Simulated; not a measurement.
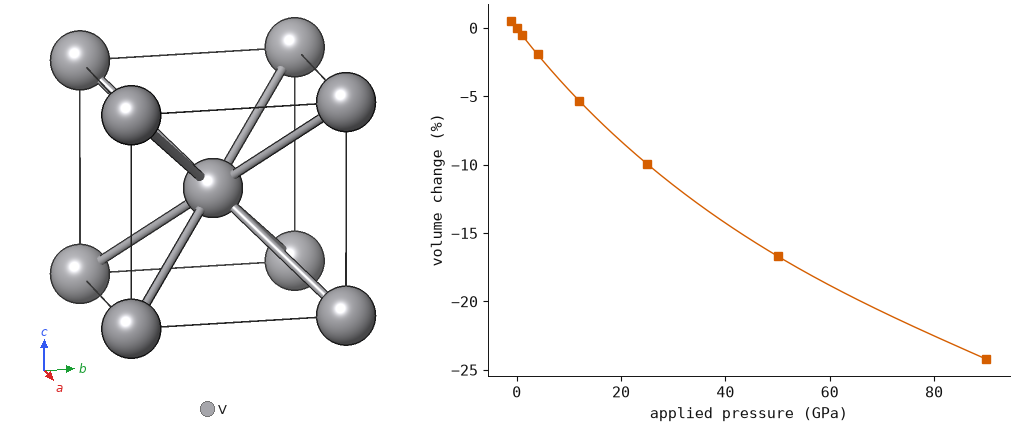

The figure shows the volume change against applied pressure for V, space group Im-3m (No. 229). The conventional cell is drawn beside the plot.

Structure:
```yaml
crystal:
  lattice:
    - [-1.47940, 1.47940, 1.47940]
    - [1.47940, -1.47940, 1.47940]
    - [1.47940, 1.47940, -1.47940]
  atoms:
    - { symbol: V, position: [0.00000, 0.00000, 0.00000] }
```

How it was computed, with an electronic-structure code: volume, enthalpy and cell of a crystal along a series of hydrostatic pressures at zero temperature, keeping its symmetry; changes are against the given cell; the k mesh follows the cell and the gap; plane waves with PAW datasets, Γ-centred k mesh; energies extrapolated to zero smearing. Level: PBEsol, no spin polarisation.

| setting | value |
| --- | --- |
| wave cutoff | 420 eV |
| occupations | Gaussian |
| k mesh at zero pressure | 20×20×20 |
| smearing width at zero pressure | 0.1 eV |

From this curve and the settings, what does the calculation give for the change of a and enthalpy change at the same points?

The change of a falls from 0.17 % at applied pressure −1 GPa to −8.83 % at 90 GPa. The enthalpy change rises from −0.08 eV/atom at applied pressure −1 GPa to 6.23 eV/atom at 90 GPa.

```csv
applied pressure (GPa),change of a (%),enthalpy change (eV/atom)
-1,0.17,-0.08
0,0.00,0.00
1,-0.17,0.08
4,-0.65,0.32
12,-1.81,0.94
25,-3.43,1.91
50,-5.90,3.66
90,-8.83,6.23
```

Caveats: far from the equilibrium volume.

Time and hardware: 8 timed runs behind this took 2.6 to 6.3 s of wall time each (median 4.2 s), on one thread of Intel Xeon 6975P-C (Granite Rapids). Among them: PBEsol cell relaxation, 4 s. Launch command: `dft run input.yaml --threads 1 --pin off --max-ram 2560MiB --backend cpu --events-out ev --progress --plain --runs-dir out`. The hosts were shared, so the times are rough. The program was a development build.
